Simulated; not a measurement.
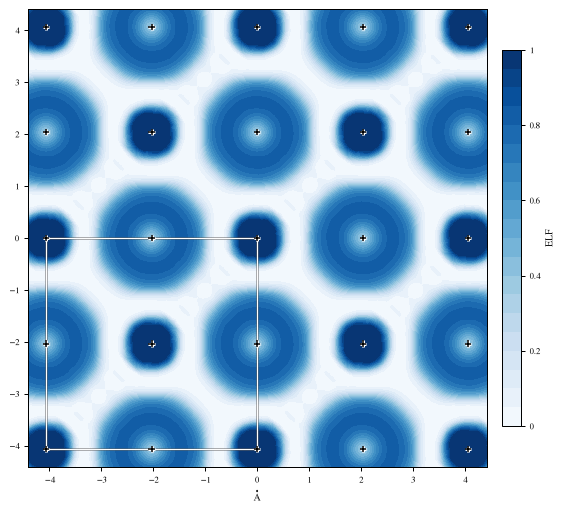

The ELF on a plane through atoms (crosses mark nuclei in the plane).

Theory: DFT PBE, scalar-relativistic, plane waves, PAW.

Candidates:
A. LiF, a = 4.07 Å, b = 4.07 Å, c = 4.07 Å, α = 90.00°, β = 90.00°, γ = 90.00°. Space group Fm-3m.
B. TiB₂, a = 3.03 Å, b = 3.03 Å, c = 3.22 Å, α = 90.00°, β = 90.00°, γ = 120.00°. Space group P6/mmm; computed without spin polarisation.
C. VIr, a = 2.67 Å, b = 2.67 Å, c = 3.56 Å, α = 90.00°, β = 90.00°, γ = 90.00°. Space group P4/mmm; changed on purpose from its base cell (volume × 0.91, shape and atoms relaxed); computed pressure about 32 GPa in this cell; computed without spin polarisation.

Question: Which system is this?

Answer: Candidate A: LiF on the (001) plane of the conventional cell, which holds Li and F. Li–F (2.03 Å): the ELF peaks at about 0.80 in the valence shell of F, 0.6 Å from its nucleus, and falls to about 0 next to Li; a closed-shell, largely ionic contact.

Wall time of the runs: PBE single point (2 atoms), 8.8 s; PBE fixed-volume relaxation (2 atoms), 19 s; PBE cell relaxation (3 atoms), 21 s. They ran on one thread of Arm Neoverse V1. This isn't a like-for-like benchmark. The hosts were shared, so the times are rough. The program was a development build.
